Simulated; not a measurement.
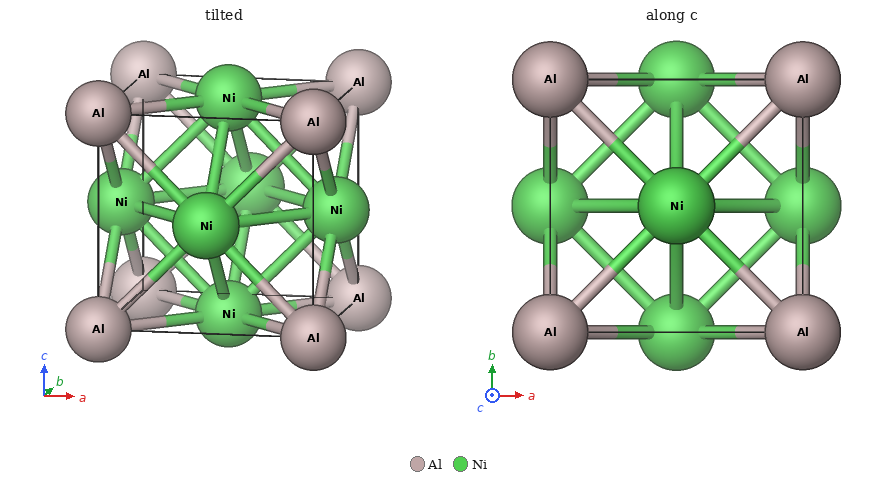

This ball-and-stick model is shown slightly off an axis and along the c axis. The edges of the conventional unit cell are marked.

The composition is AlNi₃.

Name the structure type.

Cu₃Au (L1₂) type.

Is the bonded network molecular, chain-like, layered or three-dimensional?

The bonds build a three-dimensional framework.

The structure was taken from a structure listed in the Materials Project. Earlier steps of the study, as a rule a relaxation of our own, may have changed the cell and positions, so they can lie some per cent off the listed ones. It was the input of a calculation with the program.

Time and hardware: a run of the PBEsol single point behind this needed 3.4 s of wall time on one thread of Intel Xeon 6975P-C (Granite Rapids). Shared host; development build.
